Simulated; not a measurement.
## CoO: one change and its effect

System: CoO (R3m, 4 atoms in the cell).
Method of run 1: DFT PBE, scalar-relativistic, plane waves, PAW, spin-polarised.

The structure derives from a Materials Project entry. Text and figures count atoms from 1; the logs count them from 0 in places.

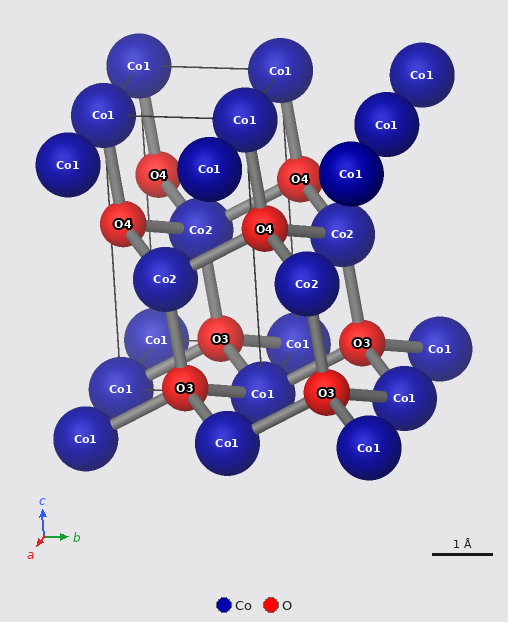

**Figure 1.** The input geometry (ball-and-stick view of the reduced cell, repeated 2 × 2 × 1, seen slightly off an axis; atoms are numbered from 1 in the order of the input). An atom can appear more than once, as a periodic image. Near neighbours in the periodic cell (some may lie outside the picture): Co has 4 O at 1.91 to 1.96 Å; O has 4 Co at 1.91 to 1.96 Å.

## The input, run 1
```yaml
crystal:
  lattice:
    - [1.6022198417, 0.9250420569, 5.1329417806]
    - [-1.6022198417, 0.9250420569, 5.1329417806]
    - [0.0, -1.8500841138, 5.1329417806]
  atoms:
    - { symbol: Co, position: [0.99948773, 0.99948773, 0.99948773], spin: -2.22 }
    - { symbol: Co, position: [0.49949059, 0.49949059, 0.49949059], spin: 2.22 }
    - { symbol: O, position: [0.37549553, 0.37549553, 0.37549553], spin: -0.17 }
    - { symbol: O, position: [0.8755255, 0.8755255, 0.8755255], spin: 0.17 }
basis:
  ecutwfc: 420
kpoints:
  mp_grid: { grid: [18, 18, 18] }
hamiltonian:
  xc: pbe
scf:
  occupations: { method: gaussian, width: 0.1 }
output:
  forces: true
  stress: true
  eigenvalues: true
  populations: true
magnetization:
  spin_polarized: true
```

Command:
```bash
dft run input.yaml --threads 1 --pin off --max-ram 2560MiB --backend cpu --events-out ev --progress --plain --runs-dir out
```

Hardware: 1 thread of Intel Xeon (Granite Rapids), 32 GiB of memory available, shared host.

## Output, shortened to warnings, some set-up lines, iterations and results (run 1)
```
Basis set: ecut = 420 eV, 911 PW (Γ), FFT grids on a1−a3, a2−a3, a3, exchange–correlation on 48×48×80 points (8 copies of the dense FFT grid, shifted against one another)
Symmetry: 6 space group operations
k-points: 580 of 5832 (time reversal used)
Initial density: superposition of atomic densities (chi_scale 0.1, normalization cell, long waves kept (reshape's long-wave potential 0.00 eV rms))
[...]
SCF iter   1: F=—  HF=-11381.571576 eV  |F-HF|=—  |Δ(HF+E_count)|=         —  Δρ=1.09e-1 (↑1.09e-1 ↓1.09e-1)  dr2=1.55e1  dr2_m=4.26e-1  M=-0.000 μB ∫|m|=3.660 μB  β_m=0.30  …
SCF iter   2: F=—  HF=-11382.098756 eV  |F-HF|=—  |Δ(HF+E_count)|=   5.27e-1  Δρ=4.32e-2 (↑4.32e-2 ↓4.32e-2)  dr2=2.84e0  dr2_m=9.22e-2  M=0.000 μB ∫|m|=3.981 μB  β_m=0.38  …
SCF iter   3: F=—  HF=-11383.549152 eV  |F-HF|=—  |Δ(HF+E_count)|=    1.45e0  Δρ=2.60e-2 (↑2.60e-2 ↓2.60e-2)  dr2=4.73e-1  dr2_m=1.20e-1  M=0.000 μB ∫|m|=4.381 μB  β_m=0.68  …
SCF iter   4: F=—  HF=-11384.690120 eV  |F-HF|=—  |Δ(HF+E_count)|=    1.14e0  Δρ=2.46e-2 (↑2.46e-2 ↓2.46e-2)  dr2=2.74e-1  dr2_m=1.58e-1  M=0.000 μB ∫|m|=4.720 μB  β_m=0.77  …
SCF iter   5: F=—  HF=-11385.042926 eV  |F-HF|=—  |Δ(HF+E_count)|=   3.53e-1  Δρ=4.98e-3 (↑4.98e-3 ↓4.89e-3)  dr2=2.32e-2  dr2_m=4.66e-3  M=-0.000 μB ∫|m|=4.927 μB  β_m=0.89  …
[... 6 lines ...]
SCF iter  12: F=—  HF=-11385.052176 eV  |F-HF|=—  |Δ(HF+E_count)|=   2.61e-8  Δρ=1.27e-5 (↑1.27e-5 ↓1.02e-5)  dr2=1.08e-7  dr2_m=1.36e-8  M=0.000 μB ∫|m|=4.937 μB  β_m=0.92  …
SCF iter  13: F=—  HF=-11385.052176 eV  |F-HF|=—  |Δ(HF+E_count)|=   1.77e-8  Δρ=1.03e-5 (↑1.03e-5 ↓8.85e-6)  dr2=1.06e-7  dr2_m=1.66e-9  M=0.000 μB ∫|m|=4.937 μB  β_m=0.96  …
SCF iter  14: F=—  HF=-11385.052176 eV  |F-HF|=—  |Δ(HF+E_count)|=   1.14e-9  Δρ=1.94e-6 (↑1.94e-6 ↓1.35e-6)  dr2=2.97e-9  dr2_m=2.04e-10  M=0.000 μB ∫|m|=4.937 μB  β_m=0.90  …
SCF iter  15: F=-11385.052176 eV  HF=-11385.052176 eV  |F-HF|=1.89e-9  |Δ(HF+E_count)|=  5.09e-11  Δρ=1.59e-6 (↑1.19e-6 ↓1.59e-6)  dr2=2.50e-9  dr2_m=3.83e-11  M=0.000 μB …
SCF 1 converged in 15 iterations: F = -11385.052176 eV  dr2 = 2.50e-9
SCF converged after 15 iterations
Magnetization: 0.0000 μB (23.0000 up, 23.0000 down)
Absolute magnetization: 4.9373 μB (∫|ρ↑−ρ↓|, with the PAW one-centre terms)
Spin contamination: 2.4814 ħ² per cell (⟨S²⟩ above its minimum at these occupations)
Per-site moments (μB) at R_I (Å): [(-2.063973933965282, 0.7874100006093925), (2.0643582661277833, 0.7876185372767301), (-0.14406608816434388, 0.7876185372767301), (0.14398273766618744, 0.7874100006093925)]
Free energy (F): -11385.052176 eV
Harris-Foulkes:  -11385.052176 eV  (|F-HF|=1.89e-9)
Internal energy: -11385.050371 eV  (E = F + TS)
E sigma→0 (E₀):  -11385.051273 eV
Entropy (-TS):   -0.001806 eV (-0.451 meV/atom)
Fermi energy:    11.407993 eV
--- Per-component energies (eV) ---
  E_band       = -734.021990
  E_kinetic    = 1238.785191
  E_local      = -7747.904844  (includes V_loc(G=0)·N_el)
  E_nonlocal   = 1024.316923
  E_hartree    = 3197.610281
  E_xc         = -457.757749
  E_vxc        = -588.198741  (∫ρ·V_xc dr)
  E_paw        = -3352.695564  (= ΣΔE_a)
  E_vpaw       = -1056.247334  (= ΣTr[D̂ρ^β])
  E_aug_tail   = 0.005221  (compensation charges beyond the density's cutoff)
  E_ewald      = -5287.409829
  E_smearing   = -0.001806  (= −TS)
  E_closure    = 0.000000  (closes the sum)
  Σ components = -11385.052176   (vs F -11385.052176, Δ=0.00e0)
--- Forces (eV/Å), atoms counted from 1 ---
  atom   1  Co     0.00000000    -0.00000000    -0.12999978
  atom   2  Co    -0.00000000    -0.00000000    -0.13326594
  atom   3  O      0.00000000     0.00000000     0.13520687
  atom   4  O      0.00000000     0.00000000     0.12804850
  max |Σ_I F_I| component: 1.03e-5 eV/Å
--- Stress (GPa, compression-positive) ---
       -0.229696       0.000000       0.000000
       -0.000000      -0.229696      -0.000000
        0.000000       0.000000      -2.368311
  P = ⅓ Tr σ = -0.9426 GPa (-9.426 kbar)
--- Löwdin populations: 4 sites ---
  site symbol       q [e]    m [muB]
     0     Co     15.9591    -2.2213
     1     Co     15.9592     2.2215
     2      O      6.8907    -0.2078
     3      O      6.8907     0.2077
  spilling = 0.006528 (of n_electrons = 46.000000)
```

For run 2 the input was changed thus:
```diff
-  xc: pbe
+  xc: lda
```

Predict how the results change.

The total energies belong to different methods, so their difference says nothing on which is more stable or more accurate. The pressure goes from −0.94 to −18.23 GPa. The largest force goes from 0.135 to 0.050 eV/Å. The functional changes from PBE to LDA. Along LDA, PBEsol, PBE and RPBE the binding weakens and the preferred volume grows, so the same cell is under more pressure with the later ones. The number of SCF iterations is the same.

## Output, shortened to warnings, some set-up lines, iterations and results (run 2)
```
Basis set: ecut = 420 eV, 911 PW (Γ), FFT grids on a1−a3, a2−a3, a3
Symmetry: 6 space group operations
k-points: 580 of 5832 (time reversal used)
Initial density: superposition of atomic densities (chi_scale 0.1, normalization cell, long waves kept (reshape's long-wave potential 0.00 eV rms))
[...]
SCF iter   1: F=—  HF=-11230.365631 eV  |F-HF|=—  |Δ(HF+E_count)|=         —  Δρ=1.12e-1 (↑1.12e-1 ↓1.12e-1)  dr2=1.53e1  dr2_m=8.24e-1  M=0.000 μB ∫|m|=3.368 μB  β_m=0.30  …
SCF iter   2: F=—  HF=-11230.834625 eV  |F-HF|=—  |Δ(HF+E_count)|=   4.69e-1  Δρ=4.67e-2 (↑4.67e-2 ↓4.67e-2)  dr2=3.00e0  dr2_m=2.14e-1  M=0.000 μB ∫|m|=3.617 μB  β_m=0.39  …
SCF iter   3: F=—  HF=-11232.092757 eV  |F-HF|=—  |Δ(HF+E_count)|=    1.26e0  Δρ=2.03e-2 (↑2.03e-2 ↓2.02e-2)  dr2=4.40e-1  dr2_m=3.56e-2  M=0.001 μB ∫|m|=3.973 μB  β_m=0.54  …
SCF iter   4: F=—  HF=-11232.949805 eV  |F-HF|=—  |Δ(HF+E_count)|=   8.57e-1  Δρ=2.09e-2 (↑2.09e-2 ↓2.09e-2)  dr2=2.15e-1  dr2_m=1.03e-1  M=0.001 μB ∫|m|=4.265 μB  β_m=0.77  …
SCF iter   5: F=—  HF=-11233.225981 eV  |F-HF|=—  |Δ(HF+E_count)|=   2.76e-1  Δρ=1.09e-2 (↑1.09e-2 ↓1.07e-2)  dr2=9.36e-2  dr2_m=2.33e-2  M=0.000 μB ∫|m|=4.469 μB  β_m=0.77  …
[... 6 lines ...]
SCF iter  12: F=—  HF=-11233.269610 eV  |F-HF|=—  |Δ(HF+E_count)|=   3.21e-9  Δρ=1.29e-5 (↑1.29e-5 ↓9.90e-6)  dr2=1.26e-7  dr2_m=1.73e-8  M=0.000 μB ∫|m|=4.519 μB  β_m=0.95  …
SCF iter  13: F=—  HF=-11233.269610 eV  |F-HF|=—  |Δ(HF+E_count)|=   2.74e-8  Δρ=9.42e-6 (↑9.42e-6 ↓7.31e-6)  dr2=9.20e-8  dr2_m=4.51e-9  M=0.000 μB ∫|m|=4.519 μB  β_m=0.98  …
SCF iter  14: F=—  HF=-11233.269610 eV  |F-HF|=—  |Δ(HF+E_count)|=   8.07e-9  Δρ=3.63e-6 (↑3.43e-6 ↓3.63e-6)  dr2=9.66e-9  dr2_m=2.36e-9  M=0.000 μB ∫|m|=4.519 μB  β_m=0.99  …
SCF iter  15: F=-11233.269610 eV  HF=-11233.269610 eV  |F-HF|=3.10e-8  |Δ(HF+E_count)|=   2.18e-9  Δρ=5.77e-6 (↑3.94e-6 ↓5.77e-6)  dr2=3.40e-8  dr2_m=2.36e-9  M=0.000 μB …
SCF 1 converged in 15 iterations: F = -11233.269610 eV  dr2 = 3.40e-8
SCF converged after 15 iterations
Magnetization: 0.0004 μB (23.0002 up, 22.9998 down)
Absolute magnetization: 4.5195 μB (∫|ρ↑−ρ↓|, with the PAW one-centre terms)
Spin contamination: 2.1025 ħ² per cell (⟨S²⟩ above its minimum at these occupations)
Per-site moments (μB) at R_I (Å): [(-1.8979398627154098, 0.7874100006093925), (1.898623004624262, 0.7876185372767301), (-0.14691550353713342, 0.7876185372767301), (0.1468878667062895, 0.7874100006093925)]
Free energy (F): -11233.269610 eV
Harris-Foulkes:  -11233.269610 eV  (|F-HF|=3.10e-8)
Internal energy: -11233.249379 eV  (E = F + TS)
E sigma→0 (E₀):  -11233.259494 eV
Entropy (-TS):   -0.020231 eV (-5.058 meV/atom)
Fermi energy:    10.845859 eV
--- Per-component energies (eV) ---
  E_band       = -746.812963
  E_kinetic    = 1235.213163
  E_local      = -7749.051650  (includes V_loc(G=0)·N_el)
  E_nonlocal   = 1035.113276
  E_hartree    = 3185.303688
  E_xc         = -451.234070
  E_vxc        = -583.925431  (∫ρ·V_xc dr)
  E_paw        = -3202.219489  (= ΣΔE_a)
  E_vpaw       = -1054.778137  (= ΣTr[D̂ρ^β])
  E_aug_tail   = 0.005189  (compensation charges beyond the density's cutoff)
  E_ewald      = -5287.409829
  E_core_change = 1.030344  (= ΣΔE_core)
  E_smearing   = -0.020231  (= −TS)
  E_closure    = 0.000000  (closes the sum)
  Σ components = -11233.269610   (vs F -11233.269610, Δ=0.00e0)
--- Forces (eV/Å), atoms counted from 1 ---
  atom   1  Co     0.00000000    -0.00000000    -0.04606849
  atom   2  Co    -0.00000000    -0.00000000    -0.04904866
  atom   3  O      0.00000000     0.00000000     0.05047763
  atom   4  O      0.00000000     0.00000000     0.04463701
  max |Σ_I F_I| component: 2.50e-6 eV/Å
--- Stress (GPa, compression-positive) ---
      -18.019014       0.000000       0.000000
       -0.000000     -18.019014      -0.000000
        0.000000      -0.000000     -18.641062
  P = ⅓ Tr σ = -18.2264 GPa (-182.264 kbar)
--- Löwdin populations: 4 sites ---
  site symbol       q [e]    m [muB]
     0     Co     16.0142    -2.0210
     1     Co     16.0142     2.0216
     2      O      6.8222    -0.2049
     3      O      6.8222     0.2049
  spilling = 0.007113 (of n_electrons = 46.000000)
```

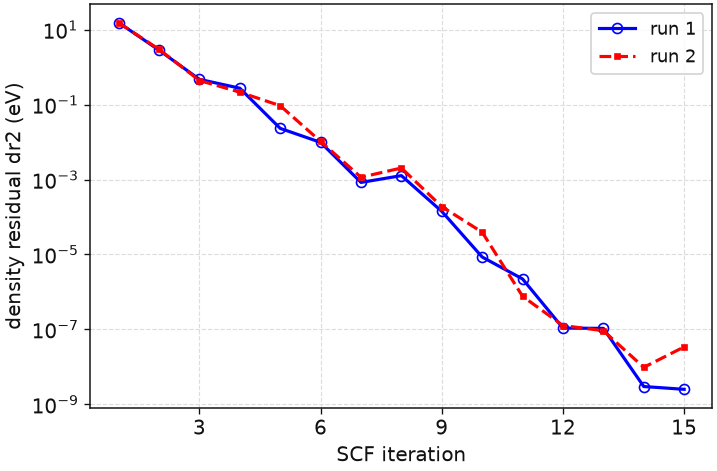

**Figure 2.** Convergence of the two runs: density residual dr2 against the SCF iteration. Run 1 takes 15 iterations in all, and run 2 takes 15.

## The two runs side by side

```csv
quantity,run 1,run 2
outcome,converged,converged
free energy per atom (eV),−2846.2630,−2808.3174
"energy per atom, smearing taken to zero (eV)",−2846.2628,−2808.3149
net moment of the cell (μB),0.00,0.00
absolute moment of the cell (μB),4.94,4.52
pressure (GPa),−0.94,−18.23
largest force (eV/Å),0.135,0.050
SCF iterations,15,15
irreducible k-points,580,580
plane waves at Γ,911,911
wall time (shared host),2 min,2 min
```

For run 1: Semilocal DFT without U tends to delocalise the d electrons of such compounds and to underestimate the gap. For run 2: The cell is under a tension of 18.2 GPa at this level, so it is not at its volume of zero pressure.
